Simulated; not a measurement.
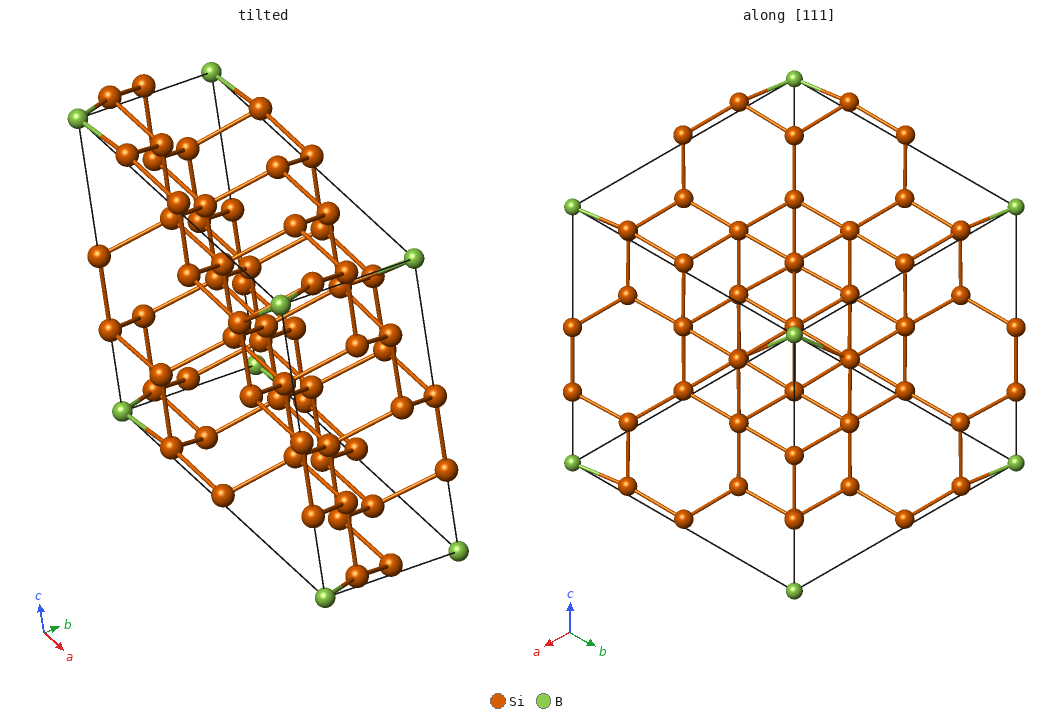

Structure drawing (ball-and-stick), viewed slightly off an axis and along [111]. The outline marks the simulation cell. Some neighbours outside the box are added. Cell: a = 9.474 Å, b = 9.474 Å, c = 9.474 Å, α = 109.47°, β = 109.47°, γ = 109.47°.

The structure is one of Si32B. Counting shared atoms by their share gives 32 Si, 1 B, or 33 atoms.

Provenance: a structure listed in the Materials Project, repeated into a supercell with a point defect put in. Later steps of the study changed the cell or its atoms. The program was used for an electronic-structure calculation on it.

Timing: the PBE path search behind this (33 atoms in its input) took 3.5 min on 4 threads of Arm Neoverse V2, with a peak memory of 2.8 GiB. The host was shared, and the program was a development build.
